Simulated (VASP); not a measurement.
## Optical-spectrum calculation, with input and output: GeSe (part 3 of 4)

Continued. System: GeSe (Pnma, 8 atoms in the cell). Method: Kohn-Sham DFT of a periodic cell, PBE, VASP PAW PBE potentials, recommended, no spin polarisation (VASP 6.6.1); cutoff 520 eV, 4×8×6 k-mesh, Gaussian smearing of 0.03 eV. The structure derives from an entry of the Crystallography Open Database.

Geometry of the input (Å; fractional positions):
```
10.9656  0.0000  0.0000
0.0000  3.8828  0.0000
0.0000  -0.0000  4.4200
Ge 0.1234  0.7500  0.8875
Ge 0.6234  0.7500  0.6125
Ge 0.3766  0.2500  0.3875
Ge 0.8766  0.2500  0.1125
Se 0.8549  0.7500  0.5019
Se 0.3549  0.7500  0.9981
Se 0.6451  0.2500  0.0019
Se 0.1451  0.2500  0.4981
```

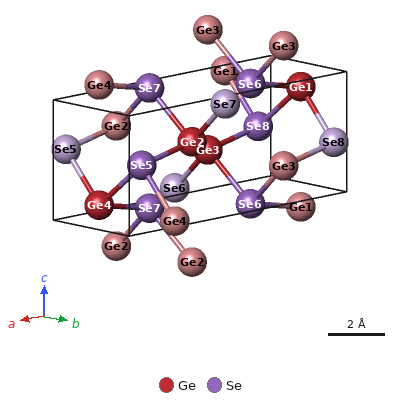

*The structure as given in the input (ball-and-stick view of the cell of the calculation, seen at an oblique angle; neighbours outside the cell are drawn fainter; atoms are numbered from 1 in the order of the input). An atom can appear more than once, as a periodic image.*

Parts of OUTCAR, continued
```
    22.80223     0.01139     0.00871     0.00926     0.00000     0.00000     0.00000
    23.27728     0.00889     0.00775     0.00865     0.00000    -0.00000     0.00000
    23.75233     0.00800     0.00794     0.00827     0.00000     0.00000     0.00000
    24.22737     0.00779     0.00768     0.00819     0.00000     0.00000     0.00000
    24.70242     0.00855     0.00850     0.00881     0.00000    -0.00000     0.00000
    25.17747     0.01283     0.01360     0.01344     0.00000    -0.00000     0.00000
    25.65251     0.03657     0.03668     0.03669     0.00000    -0.00000     0.00000
    26.12756     0.07867     0.07479     0.07428     0.00000    -0.00000     0.00000
    26.60261     0.09962     0.09881     0.10009     0.00000    -0.00000     0.00000
    27.07765     0.08618     0.08340     0.09374     0.00000    -0.00000     0.00000
    27.55270     0.12919     0.12691     0.13014     0.00000     0.00000     0.00000
    28.02774     0.11304     0.10994     0.11218     0.00000     0.00000     0.00000
    28.50279     0.11237     0.11539     0.11560     0.00000    -0.00000     0.00000
    28.97784     0.09871     0.10214     0.09353     0.00000     0.00000     0.00000
    29.45288     0.09972     0.09962     0.09676     0.00000     0.00000     0.00000
    29.92793     0.05819     0.05894     0.05951     0.00000     0.00000     0.00000
    30.40298     0.02848     0.03112     0.02988     0.00000    -0.00000     0.00000
    30.87802     0.03305     0.02993     0.03737     0.00000     0.00000     0.00000
    31.35307     0.02649     0.02715     0.02994     0.00000     0.00000     0.00000
    31.82812     0.02499     0.02899     0.02672     0.00000    -0.00000     0.00000
    32.30316     0.02129     0.02851     0.02554     0.00000     0.00000     0.00000
    32.77821     0.02034     0.02201     0.02160     0.00000    -0.00000     0.00000
    33.25326     0.02567     0.02415     0.02600     0.00000    -0.00000     0.00000
    33.72830     0.02225     0.02266     0.02221     0.00000     0.00000     0.00000
    34.20335     0.02899     0.02662     0.02433     0.00000    -0.00000     0.00000
    34.67840     0.02515     0.02233     0.02230     0.00000    -0.00000     0.00000
    35.15344     0.02814     0.02611     0.02517     0.00000     0.00000     0.00000
    35.62849     0.02631     0.02113     0.02513     0.00000    -0.00000     0.00000
    36.10354     0.02384     0.02430     0.02478     0.00000    -0.00000     0.00000
    36.57858     0.02778     0.02918     0.03030     0.00000     0.00000     0.00000
    37.05363     0.03076     0.02959     0.03013     0.00000     0.00000     0.00000
    37.52868     0.02433     0.02489     0.02553     0.00000    -0.00000     0.00000
    38.00372     0.02342     0.02394     0.02680     0.00000     0.00000     0.00000
    38.47877     0.01528     0.01326     0.01922     0.00000    -0.00000     0.00000
    38.95381     0.00671     0.00639     0.00749     0.00000     0.00000     0.00000
    39.42886     0.00306     0.00239     0.00279     0.00000     0.00000     0.00000
    39.90391     0.00167     0.00157     0.00168     0.00000     0.00000     0.00000
    40.37895     0.00137     0.00133     0.00139     0.00000    -0.00000     0.00000
    40.85400     0.00122     0.00119     0.00123     0.00000    -0.00000     0.00000
    41.32905     0.00112     0.00109     0.00113     0.00000    -0.00000     0.00000
    41.80409     0.00104     0.00102     0.00104     0.00000    -0.00000     0.00000
    42.27914     0.00098     0.00096     0.00098     0.00000    -0.00000     0.00000
    42.75419     0.00092     0.00091     0.00092     0.00000    -0.00000     0.00000
    43.22923     0.00087     0.00086     0.00087     0.00000    -0.00000     0.00000
    43.70428     0.00083     0.00082     0.00083     0.00000    -0.00000     0.00000
    44.17933     0.00080     0.00078     0.00079     0.00000    -0.00000     0.00000
    44.65437     0.00076     0.00075     0.00076     0.00000    -0.00000     0.00000
    45.12942     0.00073     0.00072     0.00073     0.00000    -0.00000     0.00000
    45.60447     0.00070     0.00069     0.00070     0.00000    -0.00000     0.00000
    46.07951     0.00067     0.00066     0.00067     0.00000    -0.00000     0.00000
    46.55456     0.00065     0.00064     0.00065     0.00000    -0.00000     0.00000
    47.02961     0.00062     0.00062     0.00062     0.00000    -0.00000     0.00000

  frequency dependent      REAL DIELECTRIC FUNCTION (independent particle, no local field effects) density-density
     E(ev)        X           Y           Z          XY          YZ          ZX
  --------------------------------------------------------------------------------------------------------------
     0.00000    17.85136    17.92692    17.62777     0.00000     0.00000     0.00000
     0.47505    18.51947    18.43917    18.29989     0.00000     0.00000     0.00000
     0.95009    21.27380    20.30752    21.13781     0.00000     0.00000     0.00000
     1.42514    25.78143    25.60269    23.31680     0.00000     0.00000     0.00000
     1.90019    16.48927    27.35339    21.26771     0.00000     0.00000     0.00000
     2.37523    16.52892    25.29970    23.38099     0.00000    -0.00000     0.00000
     2.85028    10.84038     4.17078    13.08005     0.00000     0.00000     0.00000
     3.32533     6.87893     2.55619    -0.63216     0.00000     0.00000     0.00000
     3.80037     2.37447    -3.83406    -3.33621     0.00000     0.00000     0.00000
     4.27542    -2.13862    -3.60588    -5.11657     0.00000    -0.00000     0.00000
     4.75047    -4.86887    -5.90814    -5.73550     0.00000     0.00000     0.00000
     5.22551    -5.47308    -5.21141    -6.08149     0.00000     0.00000     0.00000
     5.70056    -7.18572    -5.70836    -5.05653     0.00000     0.00000     0.00000
     6.17560    -5.03961    -4.66390    -4.21068     0.00000     0.00000     0.00000
     6.65065    -4.16911    -3.95363    -3.56150     0.00000     0.00000     0.00000
     7.12570    -2.81357    -2.81909    -2.12739     0.00000    -0.00000     0.00000
     7.60074    -2.88329    -2.22182    -1.77537     0.00000    -0.00000     0.00000
     8.07579    -2.31609    -2.13309    -1.26222     0.00000     0.00000     0.00000
     8.55084    -1.26464    -1.76601    -1.07537     0.00000    -0.00000     0.00000
     9.02588    -1.54565    -2.02763    -1.36870     0.00000     0.00000     0.00000
     9.50093    -1.68696    -1.88778    -2.32675     0.00000     0.00000     0.00000
     9.97598    -2.27824    -1.93245    -1.62345     0.00000     0.00000     0.00000
    10.45102    -2.06118    -1.79485    -1.28202     0.00000     0.00000     0.00000
    10.92607    -1.84860    -1.57920    -1.53104     0.00000     0.00000     0.00000
    11.40112    -1.69904    -1.63807    -1.86881     0.00000     0.00000     0.00000
    11.87616    -1.46598    -1.31283    -1.50303     0.00000     0.00000     0.00000
    12.35121    -1.23484    -1.12087    -1.18249     0.00000     0.00000     0.00000
    12.82626    -1.06748    -0.94347    -1.11937     0.00000     0.00000     0.00000
    13.30130    -0.90465    -0.84295    -0.94061     0.00000    -0.00000     0.00000
    13.77635    -0.67090    -0.70162    -0.76164     0.00000    -0.00000     0.00000
    14.25140    -0.64537    -0.60150    -0.65956     0.00000    -0.00000     0.00000
    14.72644    -0.58813    -0.42778    -0.53237     0.00000     0.00000     0.00000
    15.20149    -0.48599    -0.50138    -0.50172     0.00000     0.00000     0.00000
    15.67654    -0.39994    -0.39721    -0.42893     0.00000     0.00000     0.00000
    16.15158    -0.35353    -0.31806    -0.35318     0.00000     0.00000     0.00000
    16.62663    -0.28545    -0.24658    -0.28521     0.00000    -0.00000     0.00000
    17.10167    -0.18964    -0.16586    -0.21184     0.00000    -0.00000     0.00000
    17.57672    -0.13497    -0.12038    -0.14391     0.00000    -0.00000     0.00000
    18.05177    -0.08974    -0.05483    -0.07731     0.00000     0.00000     0.00000
    18.52681    -0.00897     0.01716     0.00977     0.00000     0.00000     0.00000
    19.00186     0.07192     0.08915     0.07858     0.00000    -0.00000     0.00000
    19.47691     0.13904     0.16131     0.14159     0.00000    -0.00000     0.00000
    19.95195     0.20093     0.21670     0.20122     0.00000    -0.00000     0.00000
    20.42700     0.25302     0.26618     0.25376     0.00000    -0.00000     0.00000
    20.90205     0.29674     0.30835     0.29693     0.00000     0.00000     0.00000
    21.37709     0.33796     0.35070     0.34198     0.00000    -0.00000     0.00000
    21.85214     0.37274     0.38344     0.37794     0.00000    -0.00000     0.00000
    22.32719     0.40873     0.41689     0.41349     0.00000    -0.00000     0.00000
    22.80223     0.44258     0.45321     0.44857     0.00000    -0.00000     0.00000
    23.27728     0.47607     0.48646     0.48174     0.00000    -0.00000     0.00000
    23.75233     0.50659     0.51714     0.51234     0.00000    -0.00000     0.00000
    24.22737     0.53842     0.54788     0.54343     0.00000    -0.00000     0.00000
    24.70242     0.57065     0.57960     0.57568     0.00000    -0.00000     0.00000
    25.17747     0.61067     0.61976     0.61595     0.00000    -0.00000     0.00000
    25.65251     0.64846     0.65526     0.65170     0.00000    -0.00000     0.00000
    26.12756     0.66358     0.66843     0.66965     0.00000     0.00000     0.00000
    26.60261     0.65008     0.66023     0.65713     0.00000     0.00000     0.00000
    27.07765     0.66003     0.66502     0.66561     0.00000     0.00000     0.00000
    27.55270     0.67093     0.67969     0.67173     0.00000     0.00000     0.00000
    28.02774     0.61411     0.62053     0.61342     0.00000    -0.00000     0.00000
    28.50279     0.61927     0.63503     0.62414     0.00000    -0.00000     0.00000
    28.97784     0.64122     0.64193     0.63941     0.00000     0.00000     0.00000
    29.45288     0.61294     0.62092     0.62053     0.00000    -0.00000     0.00000
    29.92793     0.61436     0.61758     0.61848     0.00000    -0.00000     0.00000
    30.40298     0.63468     0.63763     0.63882     0.00000    -0.00000     0.00000
    30.87802     0.66618     0.67202     0.67300     0.00000     0.00000     0.00000
    31.35307     0.67696     0.68463     0.67879     0.00000    -0.00000     0.00000
    31.82812     0.69363     0.70102     0.69527     0.00000     0.00000     0.00000
    32.30316     0.70201     0.70038     0.70022     0.00000    -0.00000     0.00000
    32.77821     0.71844     0.71591     0.71656     0.00000     0.00000     0.00000
    33.25326     0.72535     0.72632     0.72514     0.00000     0.00000     0.00000
    33.72830     0.73593     0.73880     0.73533     0.00000     0.00000     0.00000
    34.20335     0.74460     0.74479     0.74495     0.00000    -0.00000     0.00000
    34.67840     0.74925     0.75094     0.75118     0.00000    -0.00000     0.00000
    35.15344     0.75594     0.75714     0.76045     0.00000    -0.00000     0.00000
    35.62849     0.76412     0.76797     0.76741     0.00000    -0.00000     0.00000
    36.10354     0.76997     0.77604     0.77425     0.00000    -0.00000     0.00000
    36.57858     0.77310     0.77511     0.77766     0.00000    -0.00000     0.00000
    37.05363     0.77470     0.77723     0.77497     0.00000    -0.00000     0.00000
    37.52868     0.77239     0.77614     0.77371     0.00000     0.00000     0.00000
    38.00372     0.77070     0.77378     0.77404     0.00000    -0.00000     0.00000
    38.47877     0.77609     0.77903     0.77546     0.00000     0.00000     0.00000
    38.95381     0.77951     0.78311     0.77908     0.00000    -0.00000     0.00000
    39.42886     0.79221     0.79521     0.79244     0.00000    -0.00000     0.00000
    39.90391     0.80026     0.80349     0.80097     0.00000    -0.00000     0.00000
    40.37895     0.80736     0.81029     0.80815     0.00000    -0.00000     0.00000
    40.85400     0.81349     0.81625     0.81434     0.00000    -0.00000     0.00000
    41.32905     0.81904     0.82166     0.81993     0.00000    -0.00000     0.00000
    41.80409     0.82416     0.82667     0.82507     0.00000    -0.00000     0.00000
    42.27914     0.82894     0.83136     0.82987     0.00000    -0.00000     0.00000
    42.75419     0.83344     0.83578     0.83438     0.00000    -0.00000     0.00000
    43.22923     0.83771     0.83997     0.83865     0.00000    -0.00000     0.00000
    43.70428     0.84176     0.84395     0.84270     0.00000    -0.00000     0.00000
    44.17933     0.84563     0.84776     0.84657     0.00000    -0.00000     0.00000
    44.65437     0.84932     0.85139     0.85026     0.00000    -0.00000     0.00000
    45.12942     0.85286     0.85487     0.85379     0.00000    -0.00000     0.00000
    45.60447     0.85626     0.85822     0.85718     0.00000    -0.00000     0.00000
    46.07951     0.85952     0.86143     0.86043     0.00000    -0.00000     0.00000
    46.55456     0.86266     0.86452     0.86356     0.00000    -0.00000     0.00000
    47.02961     0.86568     0.86749     0.86657     0.00000    -0.00000     0.00000

  frequency dependent IMAGINARY DIELECTRIC FUNCTION (independent particle, no local field effects) current-current
     E(ev)      X         Y         Z        XY        YZ        ZX
  --------------------------------------------------------------------------------------------------------------
     0.00000    70.92266    71.24308    69.97725     0.00000    -0.00000     0.00000
     0.47505     7.67291     7.56280     7.59315     0.00000    -0.00000     0.00000
     0.95009     5.32812     4.68835     6.73321     0.00000     0.00000     0.00000
     1.42514    15.13610     6.53281     7.43945     0.00000     0.00000     0.00000
     1.90019    22.55481    12.94703    10.99546     0.00000     0.00000     0.00000
     2.37523    14.80318    30.71282    19.81801     0.00000    -0.00000     0.00000
     2.85028    15.40555    27.34744    25.05874     0.00000    -0.00000     0.00000
     3.32533    21.60103    20.61085    26.70424     0.00000    -0.00000     0.00000
     3.80037    17.28519    18.04170    17.22639     0.00000    -0.00000     0.00000
     4.27542    18.06064    11.16877    14.53797     0.00000     0.00000     0.00000
     4.75047    13.31978    12.05141    10.19934     0.00000     0.00000     0.00000
     5.22551    10.30337     8.22996     7.66261     0.00000    -0.00000     0.00000
     5.70056     7.36551     6.13570     5.68775     0.00000    -0.00000     0.00000
     6.17560     4.96190     5.62650     4.47724     0.00000    -0.00000     0.00000
     6.65065     3.06759     3.27964     3.31090     0.00000    -0.00000     0.00000
     7.12570     3.28593     2.79259     2.75260     0.00000    -0.00000     0.00000
     7.60074     3.07757     3.05754     2.51103     0.00000    -0.00000     0.00000
     8.07579     2.80564     2.80751     2.60839     0.00000     0.00000     0.00000
     8.55084     2.13816     2.69910     3.02750     0.00000     0.00000     0.00000
     9.02588     3.34408     2.66735     3.33121     0.00000     0.00000     0.00000
     9.50093     3.00720     2.66569     2.74747     0.00000     0.00000     0.00000
     9.97598     2.44725     1.83725     2.06283     0.00000    -0.00000     0.00000
    10.45102     1.76650     1.67254     2.12715     0.00000    -0.00000     0.00000
    10.92607     1.55131     1.32001     1.98563     0.00000    -0.00000     0.00000
    11.40112     1.12999     1.26690     1.59695     0.00000     0.00000     0.00000
    11.87616     0.89464     0.91769     1.04192     0.00000     0.00000     0.00000
    12.35121     0.76526     0.82167     0.96952     0.00000    -0.00000     0.00000
    12.82626     0.70449     0.71075     0.78550     0.00000     0.00000     0.00000
    13.30130     0.59056     0.59404     0.66355     0.00000     0.00000     0.00000
    13.77635     0.52300     0.53083     0.50089     0.00000    -0.00000     0.00000
    14.25140     0.57178     0.46647     0.51615     0.00000    -0.00000     0.00000
    14.72644     0.45961     0.47565     0.47648     0.00000     0.00000     0.00000
    15.20149     0.38333     0.40887     0.40025     0.00000    -0.00000     0.00000
    15.67654     0.32239     0.29478     0.32497     0.00000    -0.00000     0.00000
    16.15158     0.29896     0.28069     0.27794     0.00000    -0.00000     0.00000
    16.62663     0.23170     0.21393     0.25037     0.00000    -0.00000     0.00000
    17.10167     0.17524     0.18323     0.17694     0.00000    -0.00000     0.00000
    17.57672     0.14117     0.14107     0.15212     0.00000    -0.00000     0.00000
    18.05177     0.10081     0.10062     0.09204     0.00000    -0.00000     0.00000
    18.52681     0.05635     0.05766     0.05659     0.00000    -0.00000     0.00000
    19.00186     0.03640     0.03771     0.04042     0.00000     0.00000     0.00000
    19.47691     0.02060     0.02365     0.02909     0.00000     0.00000     0.00000
    19.95195     0.02033     0.02439     0.02217     0.00000    -0.00000     0.00000
    20.42700     0.01698     0.01959     0.01736     0.00000    -0.00000     0.00000
    20.90205     0.01468     0.01465     0.01306     0.00000     0.00000     0.00000
    21.37709     0.01395     0.01174     0.01112     0.00000    -0.00000     0.00000
    21.85214     0.01175     0.01584     0.00984     0.00000     0.00000     0.00000
    22.32719     0.00747     0.00563     0.00598     0.00000    -0.00000     0.00000
    22.80223     0.00650     0.00391     0.00443     0.00000     0.00000     0.00000
    23.27728     0.00439     0.00334     0.00420     0.00000     0.00000     0.00000
    23.75233     0.00385     0.00387     0.00417     0.00000    -0.00000     0.00000
```

Run time: the VASP run behind this (8 atoms in its input) took 5 min (wall time) on 2 MPI ranks of Intel Xeon Platinum 8559C (Emerald Rapids). Launch command: `mpirun -np 2 vasp_std > vasp.out`. The host was shared with other jobs.
